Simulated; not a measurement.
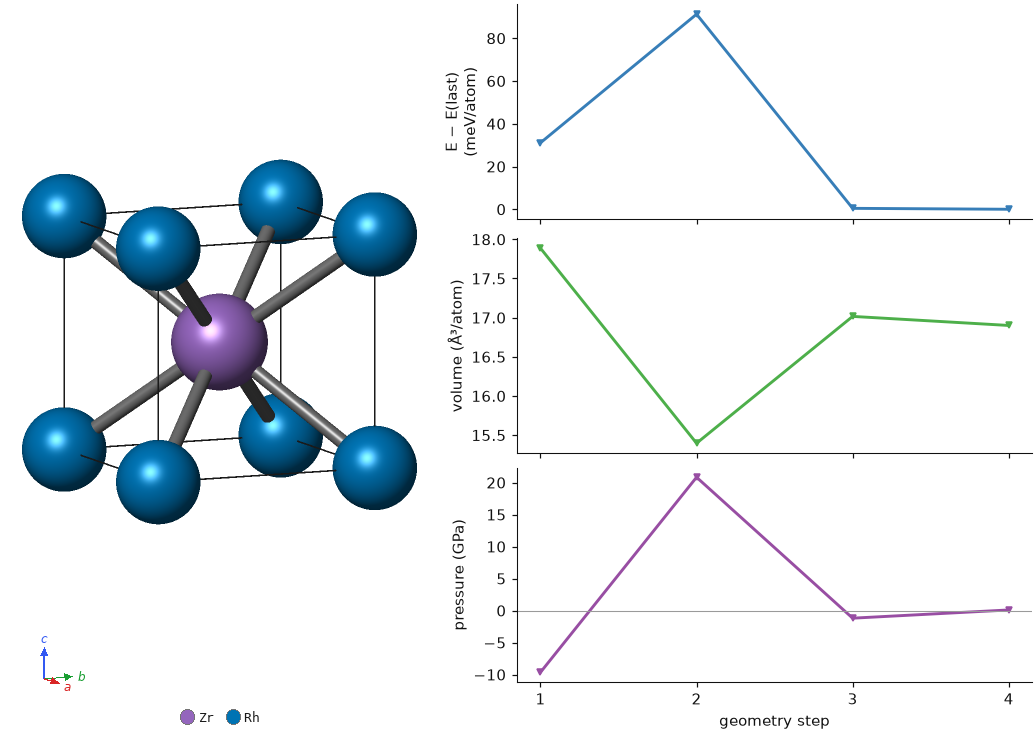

Beside the plot: the structure at the start.

History of a geometry optimisation. ZrRh (Pm-3m, 2 atoms in the cell); DFT LDA, scalar-relativistic, plane waves, PAW; cutoff 420 eV, 6×6×6 k-mesh, Gaussian smearing of 0.1 eV. Atoms and cell relax. A closing SCF on a freshly chosen basis isn't drawn.

The optimisation met its thresholds at geometry 4, counting the start as the first. The energy fell by about 31 meV/atom from the first step to the last. Step 2 went uphill and was rejected by the line search. All forces vanish by symmetry, so only the cell moves. The volume shrinks from 17.9 to 16.9 Å³ per atom (−6 %), overshooting to 15.4 at step 2, as the pressure goes from −9.6 GPa to about 0 GPa.

The LDA cell relaxation behind this (2 atoms in its input) took 5.5 s of wall time on one thread (processor not recorded). The program was a development build.
